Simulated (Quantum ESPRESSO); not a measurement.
## A series of single points on PbS

System: PbS (2 atoms in the cell).
Method: Kohn-Sham DFT of a periodic cell, PBE, SSSP 1.3 efficiency PBE, no spin polarisation (Quantum ESPRESSO 7.5).

The 7 runs differ only in the geometry, by an even scaling of the cell at fixed fractional positions. The structure derives from a Materials Project entry.

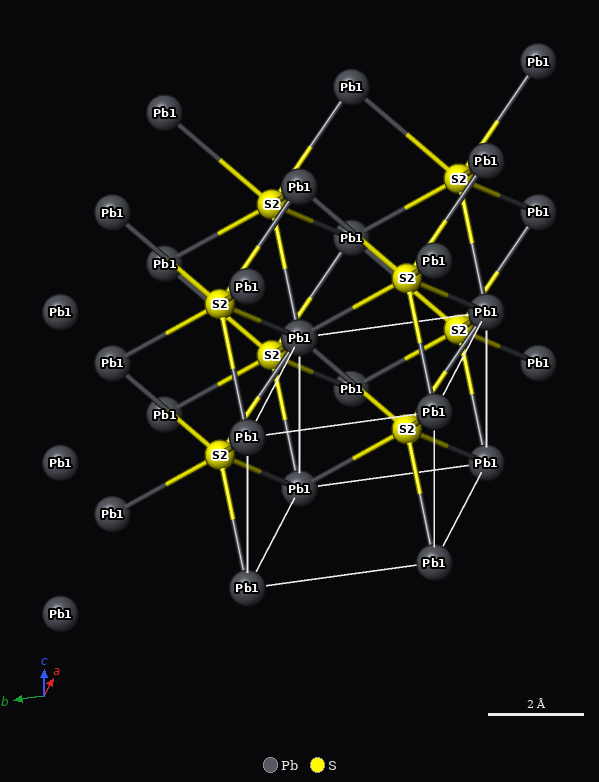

Figure 1. The structure of run 4 (ball-and-stick view of the cell of the calculation, repeated 2 × 2 × 2, seen at an oblique angle; atoms are numbered from 1 in the order of the input).

**Input of run 4**
```
&CONTROL
  calculation = 'scf'
  prefix = 'pwscf'
  outdir = './tmp'
  pseudo_dir = './pseudo'
  tprnfor = .true.
  tstress = .true.
  disk_io = 'nowf'
/
&SYSTEM
  ibrav = 0
  nat = 2
  ntyp = 2
  ecutwfc = 55
  ecutrho = 440
  nbnd = 16
  occupations = 'smearing'
  smearing = 'fd'
  degauss = 0.00367493
/
&ELECTRONS
  conv_thr = 4d-10
  electron_maxstep = 120
  mixing_beta = 0.5
/
ATOMIC_SPECIES
Pb   207.2000 Pb.pbe-dn-kjpaw_psl.0.2.2.UPF
S     32.0600 s_pbe_v1.4.uspp.F.UPF
CELL_PARAMETERS angstrom
   4.0896976867    0.0000000000    0.0000000000
  -2.0448488433    3.5417820905    0.0000000000
   0.0000000000    0.0000000000    3.7881670000
ATOMIC_POSITIONS crystal
Pb     0.0000000000    0.0000000000    0.0000000000
S      0.6666666667    0.3333333333    0.5000000000
K_POINTS automatic
8 8 7 0 0 0
```

Command:
```bash
OMP_NUM_THREADS=1 pw.x -in pw.in > pw.out
```

Lattice vectors (Å) and fractional positions of run 4:
```
   4.089698    0.000000    0.000000
  -2.044849    3.541782    0.000000
   0.000000    0.000000    3.788167
Pb  0.000000  0.000000  0.000000
S   0.666667  0.333333  0.500000
```

Run 5 differs from it as follows:
```diff
-   4.0896976867    0.0000000000    0.0000000000
-  -2.0448488433    3.5417820905    0.0000000000
-   0.0000000000    0.0000000000    3.7881670000
+   4.1167825667    0.0000000000    0.0000000000
+  -2.0583912833    3.5652382846    0.0000000000
+   0.0000000000    0.0000000000    3.8132549298
```

**Results, with one run withheld**

| run | volume per atom (Å³) | free energy per atom, from the lowest run given (meV) | pressure (GPa) | gap on the mesh (eV) |
| --- | --- | --- | --- | --- |
| 1 | 25.789 | 17.67 | 3.41 | 0.00 |
| 2 | 26.338 | 7.83 | 2.17 | 0.00 |
| 3 | 26.887 | 2.05 | 1.04 | 0.13 |
| 4 | 27.435 | 0.00 | −0.01 | 0.21 |
| 5 | 27.984 | ? | ? | ? |
| 6 | 28.533 | 5.93 | −1.84 | 0.36 |
| 7 | 29.082 | 13.32 | −2.63 | 0.43 |

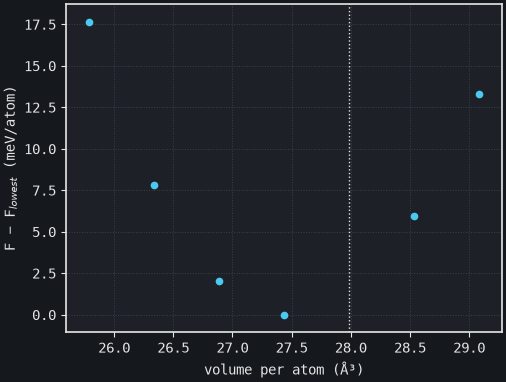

Figure 2. Free energy per atom of the runs given; the dotted line marks run 5.

Estimate the energy of run 5 from the others.

A cubic polynomial in V^(−2/3) (the Birch–Murnaghan form), fitted to the 6 runs given, misses them by at most 0.01 meV per atom. With x = V^(−2/3) − 0.11029 Å⁻², it reads F = 0.18093 + 756.61 x + 7.9123e+05 x² − 2.3807e+06 x³ (meV per atom). At run 5 it gives 1.39 meV per atom, and the run itself gives 1.39. The slope of the fit gives a pressure −dF/dV of −0.88 GPa there, and the run prints −0.97 GPa. The two needn't agree exactly: the fit is approximate, and the printed stress carries an error of its own. The fit has its minimum at 27.480 Å³ per atom, where V d²F/dV² gives 49.7 GPa. Cell shape and fractional positions are held, so this is the stiffness under even scaling; the relaxed bulk modulus wasn't computed. The gap on the mesh lies between 0.00 eV (run 1) and 0.43 eV (run 7); run 5 has 0.29 eV. These are gaps of this functional on this mesh, which can miss the band edges; they aren't the measured gap.

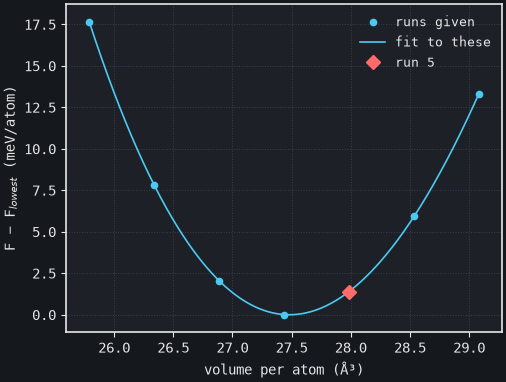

Figure 3. The fit and the withheld run.

**Some lines of the output (run 5)**
```
[...]
     total energy              =    -894.70363382 Ry
     total energy              =    -894.71303119 Ry
     total energy              =    -894.71553455 Ry
     total energy              =    -894.71558717 Ry
     total energy              =    -894.71559480 Ry
     total energy              =    -894.71559631 Ry
     total energy              =    -894.71559643 Ry
     total energy              =    -894.71559645 Ry
     total energy              =    -894.71559646 Ry
     the Fermi energy is     7.5866 ev
!    total energy              =    -894.71559646 Ry
     The total energy is F=E-TS. E is the sum of the following terms:
     Computing stress (Cartesian axis) and pressure
          total   stress  (Ry/bohr**3)                   (kbar)     P=       -9.67
```

Notes: Spin–orbit coupling is left out, which matters for Pb.

Time and hardware: 7 timed runs behind this (PBE single point; inputs of 2 atoms) took 36 to 50 s of wall time each (median 44 s), on one thread of Arm Neoverse V2. The hosts were shared with other jobs, which can slow a run.
